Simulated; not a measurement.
# SrAs2Pd2: elastic constants

The task, for SrAs2Pd2: relax the cell, relax to small forces and stress and get the elastic tensor.

Computed with an electronic-structure code (DFT PBE, scalar-relativistic, plane waves, PAW, unless a step's input says otherwise).

**The experiment to reproduce.**

The phase is body-centred tetragonal, $I4/mmm$, and is described as collapsed tetragonal [1]. Rietveld refinement of powder X-ray data from crushed, PdAs-flux-grown crystals gives $a = 4.3759 \pm 0.0001$ Å, $c = 10.1671 \pm 0.0003$ Å and an interlayer As–As bond of $2.505 \pm 0.002$ Å [1]. These are the firmest tests of a relaxed structure, and the As–As bond also checks the internal As coordinate.

As K-edge EXAFS on a polycrystalline sample at 20 K gives local distances of 2.55, 2.51 and 3.33 Å [2]. The source's table labels all three As–Pd; the crystal geometry identifies them as As–Pd, interlayer As–As and As–Sr respectively. On that reading, the two techniques agree on the As–As bond to within 0.01 Å. The EXAFS distances suit a check of local bonding rather than a fine test of the cell.

Low-temperature heat capacity of the flux-grown crystals gives a normal-state Sommerfeld coefficient of $6.43 \pm 0.03$ mJ/mol K$^2$ [1]. It includes electron–phonon enhancement, so the bare band density of states should correspond to a smaller value.

The midpoint of the heat-capacity jump puts the bulk superconducting transition at $T_c = 0.92 \pm 0.05$ K, whereas resistivity on the same crystal gives $1.5 \pm 0.1$ K [1]. The calorimetric value is the one to set beside a calculated bulk $T_c$, since resistivity can follow a minor connected path.

Sources

[1] "Superconducting and Normal State Properties of APd2As2 (A = Ca, Sr, Ba) Single Crystals" (2013, arXiv:1304.7148)
[2] "Temperature-dependent local structure of superconducting BaPd$_2$As$_2$ and SrPd$_2$As$_2$" (2018, arXiv:1810.00702)

Compared below:

“Superconducting and Normal State Properties of APd2As2 (A = Ca, Sr, Ba) Single Crystals”, 2013, arxiv:1304.7148 reports, for a bulk crystal of SrAs2Pd2: debye temperature 298 ± 3 K; lattice constant a 4.3759 ± 0.0001 Å; lattice constant c 10.1671 ± 0.0003 Å.

The results are compared with them further down.

### 1 The system as given

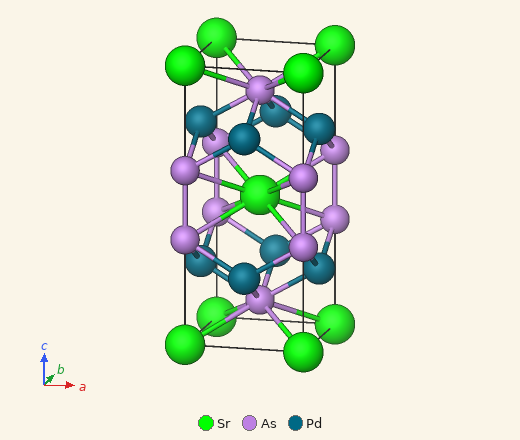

The starting structure, seen slightly off an axis (strontium green, arsenic purple, palladium blue). Atoms on the faces are drawn again on the opposite ones. The cell drawn here is the conventional one.

As a file:

```cif
data_structure
_symmetry_space_group_name_H-M 'I4/mmm'
_symmetry_Int_Tables_number 139
_cell_length_a 4.3981
_cell_length_b 4.3981
_cell_length_c 10.3091
_cell_angle_alpha 90.000
_cell_angle_beta 90.000
_cell_angle_gamma 90.000
_cell_volume 199.41
loop_
_atom_site_label
_atom_site_type_symbol
_atom_site_symmetry_multiplicity
_atom_site_Wyckoff_symbol
_atom_site_fract_x
_atom_site_fract_y
_atom_site_fract_z
_atom_site_occupancy
Sr1 Sr 2 a 0.00000 0.00000 0.00000 1
As1 As 4 e 0.50000 0.50000 0.12379 1
Pd1 Pd 4 d 0.00000 0.50000 0.25000 1
```

The structure comes from the Materials Project (structure only).

### 2 Probe: one point at the start

The input, input.yaml:

```yaml
crystal:
  lattice:
    - [-2.1990276831, 2.1990276831, 5.1545536851]
    - [2.1990276831, -2.1990276831, 5.1545536851]
    - [2.1990276831, 2.1990276831, -5.1545536851]
  atoms:
    - { symbol: Sr, position: [0.0, 0.0, 0.0] }
    - { symbol: As, position: [0.62379278, 0.62379278, 0.0] }
    - { symbol: As, position: [0.37620722, 0.37620722, 0.0] }
    - { symbol: Pd, position: [0.75, 0.25, 0.5] }
    - { symbol: Pd, position: [0.25, 0.75, 0.5] }
basis:
  ecutwfc: 420
kpoints:
  mp_grid: { grid: [6, 6, 6] }
hamiltonian:
  xc: pbe
scf:
  occupations: { method: gaussian, width: 0.1 }
output:
  forces: true
  stress: true
  eigenvalues: true
```

The run is started by

```bash
$ dft run input.yaml --threads 2 --pin off --max-ram 5120MiB --backend cpu --events-out ev --progress --plain --runs-dir out
```

Log (excerpt; [...] marks lines left out):

```text
Warning: RAYON_NUM_THREADS=2 ignored (pool sized by the plan → 2); use --threads N
[...]
Pseudopotentials: kind: paw
Pseudopotential: Sr, paw, valence charge 10, recommended cutoff 420 eV (normal), Sr.paw
Pseudopotential: As, paw, valence charge 15, recommended cutoff 420 eV (normal), As.paw
Pseudopotential: Pd, paw, valence charge 18, recommended cutoff 420 eV (normal), Pd.paw
Functional definition: PBE
[...]
Crystal: 5 atoms, lattice volume = 99.704 Å³
Basis set: ecut = 420 eV, 1977 PW (Γ), exchange–correlation on 90×90×90 points (8 copies of the dense FFT grid, shifted against one another)
Bands: 46, of which v1, the nominal top of the filled ones, is band 38 counted from 1 (37 counted from 0)
[...]
SCF converged after 8 iterations
Free energy (F): -27206.017382 eV
[...]
E sigma→0 (E₀):  -27206.009100 eV
Entropy (-TS):   -0.016565 eV (-3.313 meV/atom)
Fermi energy:    13.653533 eV
[...]
--- Forces (eV/Å), atoms counted from 1 ---
  atom   1  Sr    -0.00000000     0.00000000     0.00000000
  atom   2  As     0.00000000     0.00000000    -0.12337120
  atom   3  As     0.00000000    -0.00000000     0.12337120
  atom   4  Pd     0.00000000    -0.00000000     0.00000000
  atom   5  Pd     0.00000000    -0.00000000     0.00000000
[...]
--- Stress (GPa, compression-positive) ---
        1.845336       0.000000       0.000000
        0.000000       1.845336       0.000000
        0.000000       0.000000       1.929323
  P = ⅓ Tr σ = 1.8733 GPa (18.733 kbar)
--- Band table (eV; the first three rows and the last of 30) ---
[...]
```

Run time: 4.1 s. Hardware: 2 threads of Arm Neoverse V1, shared host; peak memory 0.47 GiB.

The probe gives pressure 1.9 GPa, largest force 0.12 eV/Å, gap on this mesh none (metal). By this gap the next run takes a mesh of 12×12×12.

[end of part 1 of 4]
